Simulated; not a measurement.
# Single-point calculation of Si23C24 (part 2 of 2)

Continued. System: Si23C24 (defect cell, 47 atoms in the cell). Method: DFT PBE, scalar-relativistic, plane waves, PAW, spin-polarised; cutoff 420 eV, 2×2×2 k-mesh, Gaussian smearing of 0.05 eV, collinear spins. The structure derives from an entry of the Crystallography Open Database.

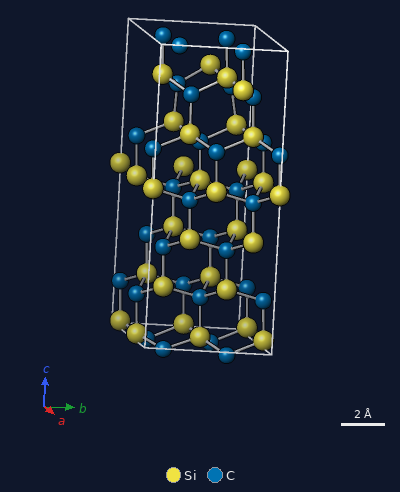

**Figure 1.** The structure (ball-and-stick view of the cell of the calculation, seen slightly off an axis). An atom can appear more than once, as a periodic image.

### Output, continued
```
--- Forces (eV/Å), atoms counted from 1 ---
  atom   1  Si     0.00158985    -0.00955785     0.01020794
  atom   2  Si    -0.00241646     0.00618741     0.01135596
  atom   3  Si     0.00509568     0.00397171     0.01095429
  atom   4  Si    -0.00006117     0.00318715    -0.00269322
  atom   5  Si     0.00014873    -0.00140170    -0.00427635
  atom   6  Si    -0.00482101    -0.00088769    -0.00353267
  atom   7  Si     0.00440273    -0.00090182    -0.00435919
  atom   8  Si    -0.00015874     0.00852605     0.00530179
  atom   9  Si    -0.00008399    -0.00051377    -0.00362634
  atom  10  Si    -0.00853496    -0.00483269     0.00679017
  atom  11  Si     0.00832159    -0.00468779     0.00627014
  atom  12  Si     0.00182291    -0.01138789    -0.00068006
  atom  13  Si     0.00027798     0.00052624    -0.01778296
  atom  14  Si     0.00929984     0.00517209    -0.00082620
  atom  15  Si    -0.00991256     0.00612723     0.00011681
  atom  16  Si     0.00061439    -0.00154517     0.01447532
  atom  17  Si    -0.00111856    -0.00537020    -0.00096501
  atom  18  Si    -0.00399947     0.00083863     0.00068415
  atom  19  Si     0.00265098     0.00024767     0.00457864
  atom  20  Si     0.00051517    -0.00101901    -0.00089952
  atom  21  Si    -0.00035225    -0.00337167    -0.00954184
  atom  22  Si    -0.00214369     0.00102101    -0.01098355
  atom  23  Si     0.00315359     0.00222392    -0.01024709
  atom  24  C      0.00015821     0.00171517    -0.00335031
  atom  25  C     -0.00127076    -0.00199738    -0.00277856
  atom  26  C     -0.00032482    -0.00025812    -0.00461440
  atom  27  C     -0.00014348    -0.00177129    -0.00474313
  atom  28  C     -0.00040383     0.00222787     0.00706394
  atom  29  C      0.00039496    -0.00053619     0.00726585
  atom  30  C     -0.00306821    -0.00088572     0.00544874
  atom  31  C      0.00256149    -0.00106878     0.00559642
  atom  32  C      0.00057166     0.00054041    -0.00755767
  atom  33  C     -0.00142904    -0.00299397     0.00355071
  atom  34  C     -0.00447208     0.00286621     0.00344389
  atom  35  C      0.00373799     0.00268214     0.00392817
  atom  36  C      0.00029009    -0.00016701     0.00145168
  atom  37  C     -0.00027128    -0.00021511     0.00119779
  atom  38  C     -0.00026570     0.00046691    -0.00020895
  atom  39  C      0.00071264     0.00075044    -0.00026724
  atom  40  C     -0.00083162     0.00258367    -0.01253052
  atom  41  C     -0.00158188    -0.00379983    -0.01119383
  atom  42  C     -0.00428860     0.00231090    -0.00744356
  atom  43  C      0.00548174     0.00505222    -0.00718063
  atom  44  C     -0.00011141     0.00104333     0.00358960
  atom  45  C      0.00022767    -0.00188412     0.00613326
  atom  46  C     -0.00242104     0.00050485     0.00630091
  atom  47  C      0.00245869     0.00028385     0.00658718
  max |Σ_I F_I| component: 1.06e-5 eV/Å
--- Band table (eV; the first three rows and the last of 16) ---
  k-point 0 ↑: bands = ["-6.3378", "-5.8499", "-5.6984", "-4.3135", "-4.2435", "-2.9637", "-2.8762", "-2.8592", "-2.8154", "-2.8125", "-2.7953", "-2.6571", "-2.5291", "-2.3657", "-2.3246", "-2.1535", "-2.1421", "-1.9150", "-1.7204", "-1.5989", "-1.5459", "-1.4078", "-1.3697", "-1.3052", "0.5395", "0.6317", "0.6572", "0.7521", "0.9178", "0.9271", "1.0775", "1.3281", "1.4627", "1.5726", "1.6458", "1.8186", "1.8656", "1.9701", "2.0693", "2.1221", "2.2045", "2.3919", "2.8103", "2.9854", "4.4564", "4.6389", "4.8368", "4.8796", "4.9804", "5.0014", "5.4449", "5.5880", "5.6012", "5.7204", "5.9050", "5.9109", "5.9212", "5.9584", "6.0824", "6.1521", "6.1741", "6.2554", "6.4804", "6.5000", "6.6572", "6.6903", "6.7302", "6.7915", "6.8565", "7.0376", "7.1966", "7.2730", "7.2752", "7.3869", "7.3896", "7.5202", "7.6278", "7.7107", "7.7673", "7.7998", "7.8211", "7.9563", "7.9830", "8.0053", "8.1139", "8.1191", "8.4623", "8.4691", "8.5448", "8.7529", "8.7580", "9.0163", "9.0231", "9.4407", "10.6483", "10.6573", "11.1316", "11.1573", "11.2773", "11.7037", "11.7301", "11.8773", "12.3511", "12.5495", "12.5633", "12.6183", "12.6848", "13.0876", "13.7313", "13.9608", "13.9699"]
  k-point 1 ↑: bands = ["-6.2679", "-6.1103", "-5.1816", "-5.0736", "-3.3905", "-3.3042", "-2.9550", "-2.8934", "-2.8558", "-2.8289", "-2.7551", "-2.6689", "-2.5024", "-2.4531", "-2.2495", "-2.2378", "-2.0082", "-1.9446", "-1.7298", "-1.6698", "-1.5421", "-1.3856", "-1.3551", "-1.2848", "0.5892", "0.6946", "0.7432", "0.9067", "1.0257", "1.0639", "1.2085", "1.2525", "1.2681", "1.4910", "1.5005", "1.5818", "1.7091", "1.8453", "2.0996", "2.1237", "2.2751", "2.3743", "2.4206", "4.3666", "4.4994", "4.5311", "4.6593", "4.7283", "4.7821", "4.9266", "5.1654", "5.4823", "5.6567", "5.8321", "5.8697", "5.9203", "5.9329", "6.0140", "6.1135", "6.1816", "6.2034", "6.2536", "6.2545", "6.3950", "6.4986", "6.6718", "6.7616", "6.8390", "7.0387", "7.1544", "7.2485", "7.2835", "7.3718", "7.3885", "7.4401", "7.4881", "7.5652", "7.7352", "7.8189", "7.9193", "7.9405", "7.9660", "7.9678", "7.9814", "8.1539", "8.1620", "8.3485", "8.4219", "8.4315", "8.7848", "8.7920", "9.0028", "9.0112", "9.2645", "10.6498", "10.6536", "11.1293", "11.2070", "11.2739", "11.7184", "11.7448", "11.8863", "12.3236", "12.3785", "12.5710", "12.6718", "13.0708", "13.0878", "13.7248", "13.7665", "13.9752"]
  k-point 2 ↑: bands = ["-5.3649", "-5.2323", "-4.8492", "-4.8257", "-4.7804", "-4.5025", "-3.4791", "-3.3670", "-3.3414", "-3.2795", "-3.2655", "-3.2319", "-3.1450", "-2.7951", "-2.4428", "-2.4054", "-2.2503", "-2.0336", "-2.0082", "-1.6046", "-1.3134", "-1.1468", "-1.1435", "-1.1079", "1.3415", "1.5847", "1.7503", "1.7802", "1.8749", "1.9156", "2.0301", "2.0313", "2.1954", "2.7385", "2.8483", "2.9717", "2.9954", "3.0520", "3.0961", "3.2644", "3.4101", "3.6997", "4.0319", "4.0453", "4.1743", "4.2039", "4.3143", "4.3488", "4.3986", "4.4205", "4.4907", "4.4968", "4.5056", "4.6530", "4.8415", "5.1018", "5.1516", "5.1999", "5.2783", "5.4206", "5.4285", "5.4841", "5.6175", "5.6239", "5.6782", "5.7442", "5.9088", "5.9629", "6.5489", "6.6312", "6.7314", "6.7800", "6.7959", "6.8631", "6.9360", "6.9988", "7.0543", "7.0813", "7.1757", "7.1973", "7.3504", "7.3666", "7.3856", "7.4235", "7.5050", "7.7713", "7.9007", "7.9512", "7.9998", "8.2067", "8.4348", "8.4767", "8.5159", "9.0364", "9.8642", "10.5713", "12.8082", "12.8456", "12.9722", "13.0114", "13.0642", "13.1492", "13.3121", "13.4638", "13.5491", "13.5634", "13.6538", "13.7231", "13.9704", "13.9802", "14.2110"]
  k-point 7 ↓: bands = ["-5.3367", "-5.2131", "-5.0325", "-4.9078", "-4.5373", "-4.3428", "-3.7987", "-3.7241", "-3.3083", "-3.2726", "-3.0807", "-3.0257", "-2.8862", "-2.8012", "-2.6081", "-2.3804", "-2.1893", "-2.1030", "-1.9504", "-1.6957", "-1.4479", "-1.2210", "-1.0620", "-1.0458", "1.5055", "1.6680", "1.7157", "1.7727", "1.9184", "1.9499", "1.9995", "2.1350", "2.2501", "2.5178", "2.5837", "2.7256", "2.8320", "3.0950", "3.1295", "3.5391", "3.6086", "3.8564", "3.9545", "4.0417", "4.0713", "4.1061", "4.1824", "4.3469", "4.3959", "4.4122", "4.5109", "4.5480", "4.6835", "4.7952", "4.9515", "4.9923", "5.0119", "5.0497", "5.2882", "5.4154", "5.4574", "5.6644", "5.7374", "5.7524", "5.8105", "5.9157", "5.9319", "5.9561", "6.3491", "6.3760", "6.6386", "6.6747", "6.7244", "6.8056", "6.8451", "6.9091", "6.9937", "7.0251", "7.1058", "7.2686", "7.4391", "7.4529", "7.4769", "7.5139", "7.6802", "7.7063", "7.8727", "7.9413", "8.0328", "8.1854", "8.4080", "8.4742", "8.5473", "9.0413", "9.8475", "10.5642", "12.8065", "12.8092", "12.8722", "12.9851", "13.0797", "13.3653", "13.4271", "13.4681", "13.5308", "13.6041", "13.6413", "13.7950", "13.9148", "13.9802", "14.1700"]
--- Löwdin populations: 47 sites ---
  site symbol       q [e]    m [muB]
     0     Si      2.9008    -0.0000
     1     Si      2.9007    -0.0000
     2     Si      2.9008    -0.0000
     3     Si      2.9365     0.0000
     4     Si      2.9345     0.0000
     5     Si      2.9352     0.0000
     6     Si      2.9352     0.0000
     7     Si      2.9374     0.0000
     8     Si      2.9351    -0.0000
     9     Si      2.9374     0.0000
    10     Si      2.9374     0.0000
    11     Si      2.9217     0.0000
    12     Si      2.9194     0.0000
    13     Si      2.9215     0.0000
    14     Si      2.9215     0.0000
    15     Si      2.9122     0.0000
    16     Si      2.9173    -0.0000
    17     Si      2.9174    -0.0000
    18     Si      2.9174    -0.0000
    19     Si      2.9178     0.0000
    20     Si      2.9186     0.0000
    21     Si      2.9206     0.0000
    22     Si      2.9206     0.0000
    23      C      4.9896     0.0000
    24      C      4.9896     0.0000
    25      C      4.9898     0.0000
    26      C      4.9898     0.0000
    27      C      4.9944    -0.0000
    28      C      5.0025     0.0000
    29      C      4.9955    -0.0000
    30      C      4.9954    -0.0000
    31      C      4.8535    -0.0000
    32      C      5.0002    -0.0000
    33      C      5.0004    -0.0000
    34      C      5.0004    -0.0000
    35      C      4.9860     0.0000
    36      C      4.9883     0.0000
    37      C      4.9885     0.0000
    38      C      4.9885     0.0000
    39      C      4.9793     0.0000
    40      C      4.7310     0.0000
    41      C      4.7305     0.0000
    42      C      4.7302     0.0000
    43      C      4.9859     0.0000
    44      C      4.9897    -0.0000
    45      C      4.9856    -0.0000
    46      C      4.9855    -0.0000
  spilling = 0.010174 (of n_electrons = 188.000000)
--- Band densities, each state counted as filled ---
  window                                       electrons  max residual (eV)  cut levels
  e_range: [-0.8, -0.19]             1.500000 + 1.500000             1.4e-6           0
  e_range: [0.2, 0.81]               0.750000 + 0.750000             1.4e-4           0
  e_range: [0.18, 1.05]              2.000000 + 2.000000             1.4e-4           0
```

### Key numbers

| quantity | value |
| --- | --- |
| outcome | converged |
| electrons treated | 188 |
| free energy | −20647.9517 eV |
| Fermi energy | 9.642 eV |
| gap on the k-point mesh | 0.41 eV |
| net moment of the cell | 0.00 μB |
| integrated absolute moment | 0.00 μB |
| largest force (length of the vector) | 0.018 eV/Å |
| wall time | 45 s (CPU time 2.9 min) |
| peak memory | 2.1 GiB |

### Notes

The program warns: no lower state was ruled out.

Hardware: 4 threads of Arm Neoverse N1. The host was shared, and the program was a development build.
